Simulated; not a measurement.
## Run report: SrHg, band-structure calculation

System: SrHg (Pm-3m, 2 atoms in the cell).
Method: DFT, PBEsol, all-electron LAPW, scalar-relativistic, no spin polarisation.

The structure derives from an entry of the Crystallography Open Database. It belongs to a series of runs on one base structure; here: functional pbesol.

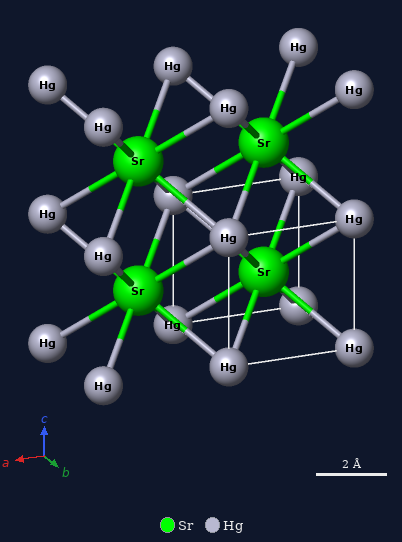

**Figure 1.** The input geometry (ball-and-stick view of the cell of the calculation, repeated 2 × 1 × 2, seen at an oblique angle). Near neighbours in the crystal (not all of them lie inside the picture): Sr has 8 Hg at 3.43 Å; Hg has 8 Sr at 3.43 Å.

### Input
```yaml
crystal:
  lattice:
    - [3.955, 0.0, 0.0]
    - [0.0, 3.955, 0.0]
    - [0.0, 0.0, 3.955]
  atoms:
    - { symbol: Sr, position: [0.5, 0.5, 0.5] }
    - { symbol: Hg, position: [0.0, 0.0, 0.0] }
kpoints:
  mp_grid: { grid: [8, 8, 8] }
  band_path:
    path:
      - [0.0, 0.0, 0.0]
      - [0.0, 0.5, 0.0]
      - [0.5, 0.5, 0.0]
      - [0.0, 0.0, 0.0]
      - [0.5, 0.5, 0.5]
      - [0.0, 0.5, 0.0]
      - [0.5, 0.5, 0.5]
      - [0.5, 0.5, 0.0]
    npoints: 5
scf:
  occupations: { method: fermi_dirac, width: 0.08 }
hamiltonian:
  xc: pbesol
  pseudopotentials: { kind: all_electron, lapw: { basis_error: 0.001 } }
output:
  forces: true
  stress: true
  eigenvalues: true
```

Machine: 1 thread of an x86-64 CPU, shared host.

Command:
```bash
dft run input.yaml --threads 1 --pin off --max-ram 2048MiB --backend cpu --events-out ev --progress --plain --runs-dir out
```

### The program's output
```
LAPW: plane waves up to 6.143 Å⁻¹, error target 1.0e-3 eV per atom; small_component_spin mean_spin; Sr in spheres of 1.610 Å, 26 of its electrons in bands, Dirac shells []; Hg in spheres of 1.815 Å, 34 of its electrons in bands, Dirac shells [] (how accurate: hamiltonian.pseudopotentials.lapw.basis_error, Limitations)
Engine: dft, x86_64-unknown-linux-gnu
Pseudopotentials: kind: all_electron
Pseudopotential: Sr, LAPW, valence charge 26, lapw/all_electron/scalar/gaussian/Sr, Koelling and Harmon's equation, gaussian nucleus
Pseudopotential: Hg, LAPW, valence charge 34, lapw/all_electron/scalar/gaussian/Hg, Koelling and Harmon's equation, gaussian nucleus
Functional definition: PBEsol
  exchange = pbesol_x
  correlation = pbesol_c
Crystal: 2 atoms, lattice volume = 61.864 Å³
Basis set: ecut = 143.79692728086076 eV, 251 PW (Γ), exchange–correlation at level 2
Bands: 36, of which v1, the nominal top of the filled ones, is band 30 counted from 1 (29 counted from 0)
Symmetry: 48 space group operations
Space group: Pm-3m (ITA 221), of the structure as read, at distance tolerance 4.0e-5 Å
k-points: 35 of 512
Non-local potential: Sr, projectors of the file, none
Non-local potential: Hg, projectors of the file, none
Initial density: superposition of atomic densities (chi_scale 0.1, normalization cell, long waves kept (reshape's long-wave potential 0.00 eV rms))
Initial wavefunctions: plane waves of lowest kinetic energy (no species holds an atomic orbital)
Functional: x = pbesol(κ = 0.804, μ = 0.12345679012345678), c = pbesol(β = 0.046)
iter 1 solved again at ethr=5.99e-5 eV; its pass at ethr=1.00e-1 eV (dr2=3.60e-2 eV) is discarded
SCF iter   1: F=—  HF=-620152.953927 eV  |F-HF|=—  |Δ(HF+E_count)|=         —  Δρ=7.08e-3  dr2=3.59e-2  ethr=5.99e-5  ⟨swp⟩=3.1  Hψ=7914  notcnv=0
preconditioner: auto → Kerker (q_TF=auto, 2.714 Å⁻¹)  [metal: Δε(μ)=0.094 eV  Ē_g=12.535 eV  σ=0.080 eV  W_gap=0.28  n_scr=18 (ndim 8)  ℏωp=21.1 eV  f_vac=0.000  D(μ)=1.58/eV (n_scr^D=6)]
SCF iter   2: F=—  HF=-620152.738978 eV  |F-HF|=—  |Δ(HF+E_count)|=   2.15e-1  Δρ=3.42e-3  dr2=1.26e-2  ethr=5.99e-5  ⟨swp⟩=3.0  Hψ=4327  notcnv=0
SCF iter   3: F=—  HF=-620152.694346 eV  |F-HF|=—  |Δ(HF+E_count)|=   4.46e-2  Δρ=2.75e-3  dr2=5.92e-3  ethr=2.10e-5  ⟨swp⟩=2.1  Hψ=3905  notcnv=0
SCF iter   4: F=—  HF=-620152.695915 eV  |F-HF|=—  |Δ(HF+E_count)|=   1.57e-3  Δρ=1.84e-3  dr2=3.47e-3  ethr=9.87e-6  ⟨swp⟩=2.0  Hψ=3902  notcnv=0
SCF iter   5: F=—  HF=-620152.696582 eV  |F-HF|=—  |Δ(HF+E_count)|=   6.67e-4  Δρ=7.59e-4  dr2=8.42e-4  ethr=5.79e-6  ⟨swp⟩=2.0  Hψ=3894  notcnv=0
iter 6 solved again at ethr=8.85e-8 eV; its pass at ethr=1.40e-6 eV (dr2=5.31e-5 eV) is discarded
SCF iter   6: F=—  HF=-620152.696453 eV  |F-HF|=—  |Δ(HF+E_count)|=   1.30e-4  Δρ=1.67e-4  dr2=5.31e-5  ethr=8.85e-8  ⟨swp⟩=2.0  Hψ=6509  notcnv=0
SCF iter   7: F=—  HF=-620152.696433 eV  |F-HF|=—  |Δ(HF+E_count)|=   1.96e-5  Δρ=1.05e-4  dr2=1.79e-5  ethr=8.85e-8  ⟨swp⟩=2.0  Hψ=3902  notcnv=0
SCF iter   8: F=—  HF=-620152.696424 eV  |F-HF|=—  |Δ(HF+E_count)|=   8.89e-6  Δρ=5.85e-5  dr2=5.56e-6  ethr=2.99e-8  ⟨swp⟩=2.0  Hψ=3902  notcnv=0
SCF iter   9: F=—  HF=-620152.696422 eV  |F-HF|=—  |Δ(HF+E_count)|=   2.26e-6  Δρ=1.33e-5  dr2=2.29e-7  ethr=9.27e-9  ⟨swp⟩=2.0  Hψ=3903  notcnv=0
SCF iter  10: F=-620152.696422 eV  HF=-620152.696422 eV  |F-HF|=8.73e-9  |Δ(HF+E_count)|=   2.30e-7  Δρ=3.95e-6  dr2=1.04e-8  ethr=3.82e-10  ⟨swp⟩=2.1  Hψ=3907  notcnv=0
SCF 1 converged in 10 iterations: F = -620152.696422 eV  dr2 = 1.04e-8
```

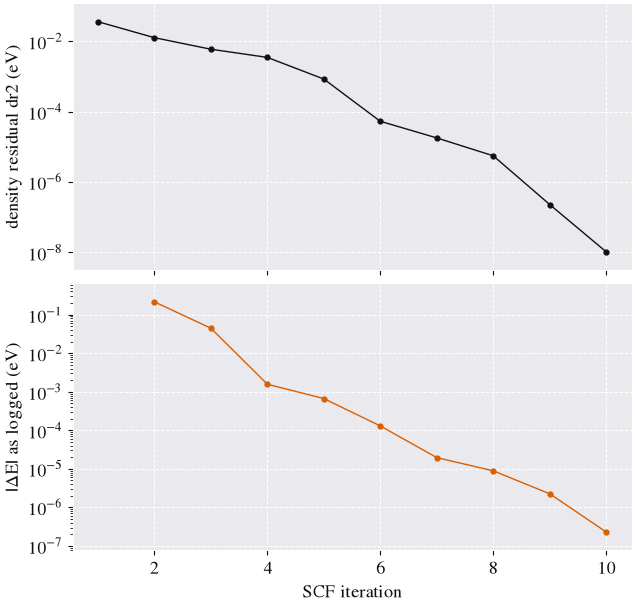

**Figure 2.** Convergence of the self-consistent field: density residual dr2 and size of the energy change against the SCF iteration. The residual falls at every step.

```
NSCF: frozen V_eff on 36 k-points
SCF converged after 10 iterations
Free energy (F): -620152.696422 eV
Harris-Foulkes:  -620152.696422 eV  (|F-HF|=8.73e-9)
Internal energy: -620152.662484 eV  (E = F + TS)
E sigma→0 (E₀):  -620152.679453 eV
Entropy (-TS):   -0.033938 eV (-16.969 meV/atom)
Fermi energy:    12.370122 eV
--- Per-component energies (eV) ---
  E_band       = -4164.999590
  E_kinetic    = 699532.313512
  E_xc         = -12799.052023
  E_electrostatic = -1306885.923972  (all electrons and nuclei)
  E_smearing   = -0.033938  (= −TS)
  E_closure    = 0.000000  (closes the sum)
  E_atoms      = -620149.160272  (free atoms, spherical and without spin; not in F)
  Σ components = -620152.696422   (vs F -620152.696422, Δ=0.00e0)
  Basis errors (estimates in eV, not in F): energy 2.7e-4 per atom: plane waves 2.4e-4 (1.2e-4 summed), levels above the bands 2.2e-32, relativity 4.5e-9, radial functions 3.2e-5, core shells 1.3e-7; eigenvalues (radial functions only) 3.3e-6; not estimated: angular momenta, meshes, grids; target (lapw.basis_error) 1.0e-3; muffin-tin radii Sr 1.610 Å, Hg 1.815 Å
--- Forces (eV/Å), atoms counted from 1 ---
  atom   1  Sr     0.00000000    -0.00000000    -0.00000000
  atom   2  Hg    -0.00000000     0.00000000    -0.00000000
  max |Σ_I F_I| component: 1.73e-30 eV/Å
--- Stress (GPa, compression-positive) ---
       -0.930288      -0.000000       0.000000
       -0.000000      -0.930288       0.000000
        0.000000       0.000000      -0.930288
  P = ⅓ Tr σ = -0.9303 GPa (-9.303 kbar)
--- Band table (eV; the first three rows and the last of 35) ---
  k-point 0: bands = ["-238.0806", "-238.0806", "-238.0806", "-110.2806", "-110.2806", "-110.2784", "-110.2784", "-110.2784", "-102.9113", "-80.9289", "-80.9250", "-80.9250", "-80.9250", "-80.9220", "-80.9220", "-80.9220", "-51.2764", "-51.2764", "-51.2764", "-23.2949", "-5.2447", "-5.2447", "-5.2447", "5.0525", "5.0525", "5.3893", "5.3893", "5.3893", "5.5504", "13.9765", "13.9765", "16.4791", "16.4791", "16.4791", "17.8404", "17.8404"]
  k-point 1: bands = ["-238.0806", "-238.0806", "-238.0806", "-110.2806", "-110.2806", "-110.2784", "-110.2784", "-110.2784", "-102.9113", "-80.9289", "-80.9250", "-80.9250", "-80.9250", "-80.9220", "-80.9220", "-80.9220", "-51.2765", "-51.2764", "-51.2764", "-23.2928", "-5.2860", "-5.2421", "-5.2421", "5.0624", "5.0992", "5.3796", "5.3796", "5.3934", "5.7393", "13.6062", "13.9854", "15.9576", "15.9637", "15.9637", "17.8203", "18.4806"]
  k-point 2: bands = ["-238.0806", "-238.0806", "-238.0806", "-110.2806", "-110.2806", "-110.2784", "-110.2784", "-110.2784", "-102.9113", "-80.9289", "-80.9250", "-80.9250", "-80.9250", "-80.9220", "-80.9220", "-80.9220", "-51.2768", "-51.2764", "-51.2764", "-23.2876", "-5.3836", "-5.2356", "-5.2356", "5.0866", "5.2025", "5.3565", "5.3565", "5.4032", "6.2922", "12.2479", "14.0078", "15.2583", "15.2583", "16.3235", "17.7719", "19.6153"]
  k-point 34: bands = ["-238.0806", "-238.0806", "-238.0806", "-110.2806", "-110.2806", "-110.2784", "-110.2784", "-110.2784", "-102.9113", "-80.9289", "-80.9250", "-80.9250", "-80.9250", "-80.9220", "-80.9220", "-80.9220", "-51.2771", "-51.2771", "-51.2771", "-23.2531", "-5.4380", "-5.4380", "-5.4380", "5.2186", "5.2186", "5.2186", "5.6351", "5.6351", "9.9061", "11.4808", "11.4808", "11.4808", "17.6441", "17.6441", "17.6441", "19.0903"]
```

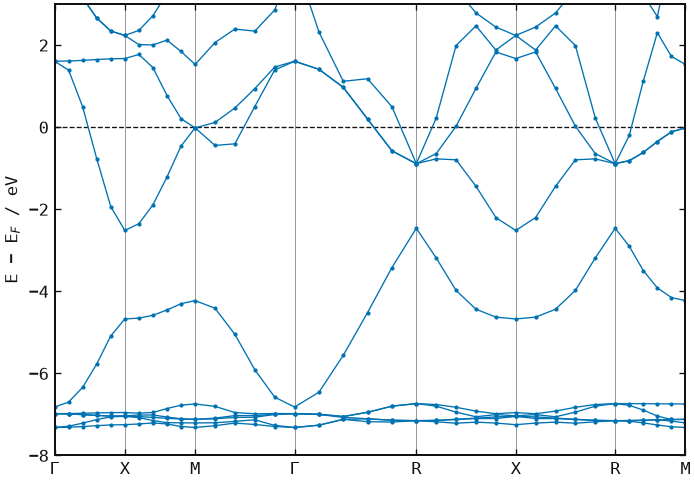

**Figure 3.** Band structure along Γ–X–M–Γ–R–X–R–M, with energies from the Fermi level. Bands cross the Fermi level: a metal at this level of theory.

### Key numbers

- outcome: converged
- space group (tolerance 0.01 Å): Pm-3m (221)
- electrons in bands: 60
- free energy: −620152.6964 eV
- Fermi energy: 12.370 eV
- pressure: −0.93 GPa
- electronic character: metal
- largest force (length of the vector): under 0.001 eV/Å
- wall time: 10 s
- peak memory: 0.33 GiB

### Remarks

Spin–orbit coupling is left out, which matters for Hg.
